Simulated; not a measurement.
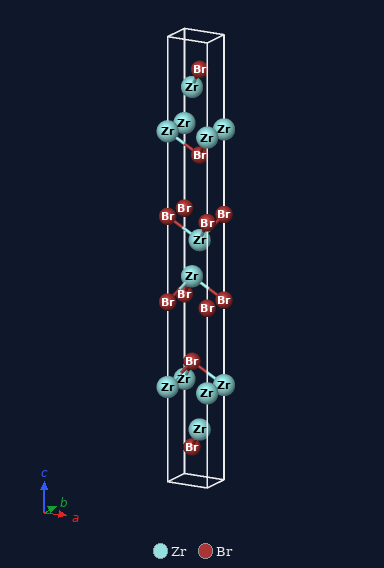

The crystal in a ball-and-stick representation, seen slightly off an axis. Lines trace the edges of the conventional unit cell.

Question: Work out the formula from the picture.

Answer: ZrBr. The cell holds 6 Zr, 6 Br, counting shared atoms by their share.

Question: Which Bravais lattice does it have?

Answer: Rhombohedral (trigonal R) lattice; the crystal system is trigonal.

Question: Space group?

Answer: R-3m (No. 166), with Zr on 6c and Br on 6c.

Question: What lies around Zr?

Answer: Three Br in a trigonal pyramidal arrangement. Some metal-metal contacts may not be counted.

Question: What does the coordination shell of Br look like?

Answer: Three Zr in a trigonal pyramidal arrangement.

Question: What is the topology of the bonding, in broad terms?

Answer: The contacts within bonding distance build ZrBr layers parallel to (001).

The structure was taken from a structure as deposited in the Crystallography Open Database. The cell was then strained or its atoms displaced on purpose. It was set up as input for a calculation with the program.

Cost: the PBE single point behind this (4 atoms in its input) was stopped at its time limit after 75 s of wall time on one thread (processor not recorded). The command was `dft run input.yaml --threads 1 --pin off --max-ram 1331MiB --backend cpu --events-out ev --progress --plain --runs-dir out`. The program was a development build.
